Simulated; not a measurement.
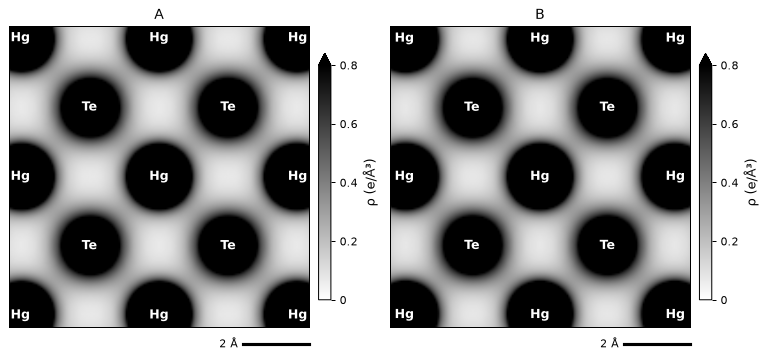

HgTe. The valence charge density (pseudo) of two cells that differ in size and shape, on the (011) plane of each (indices in the axes of the calculation cell), at one length scale and on one colour scale: A has 25.9 Å³ an atom and B 24.9.

Level of theory: DFT, PBEsol, PAW with the program's default frozen-core files, scalar-relativistic.

In a PAW calculation such maps are meaningful between the atoms, not at the nuclei.

> What changes from the larger cell to the smaller?

From the larger cell to the smaller, Hg–Te goes from 2.96 to 2.92 Å, and the density at its midpoint from 0.29 to 0.31 e/Å³; the pressure goes from 2.9 to 6 GPa.

Of two timed runs behind this (inputs of 2 atoms), the shorter took 8.2 s of wall time and the longer 16 s, on one thread of Arm Neoverse V1. The hosts were shared, and the program was a development build.
